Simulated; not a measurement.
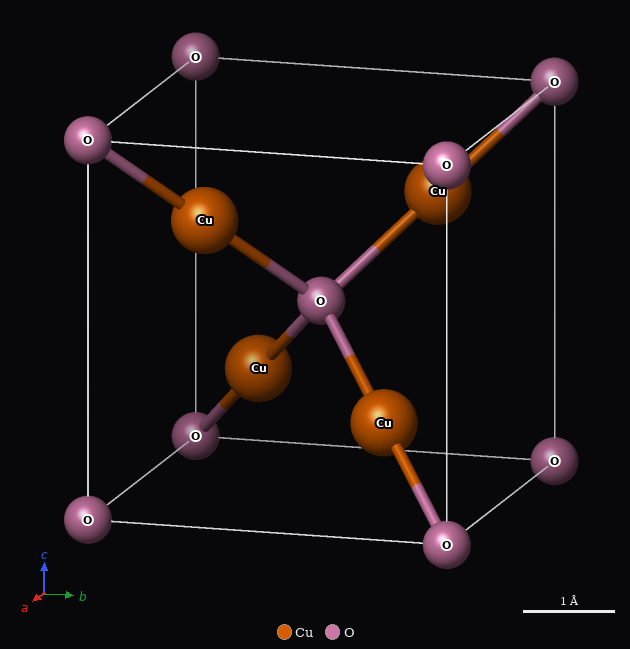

The image is a ball-and-stick drawing of a crystal, viewed slightly off an axis. Thin lines show the conventional unit cell, with boundary atoms drawn in all their periodic places.

In words:

- The solid is Cu2O.
- Space group: P4_2/nnm (No. 134). Lattice: primitive tetragonal.
- With Z = 2, the cell contains 4 Cu, 2 O.
- The Cu atoms are each bonded to two O in a linear arrangement at about 1.8 Å. O bonds to four Cu in a tetrahedral arrangement at about 1.8 Å.
- The bonds build a three-dimensional framework.

Starting structure: a structure as deposited in the Crystallography Open Database. The cell was then strained or its atoms displaced on purpose. It was run through an electronic-structure code as a DFT input.

At this level of theory the run's own cell isn't at rest (compressed, at 11 GPa), so its distances can differ from those at equilibrium, the more so the softer the solid.

The PBE single point behind this (6 atoms in its input) needed 21 s of wall time on 2 threads of Intel Xeon at 2.5 GHz (Skylake/Cascade Lake), with a peak memory of 0.51 GiB. The host was shared with other jobs. The program was a development build.
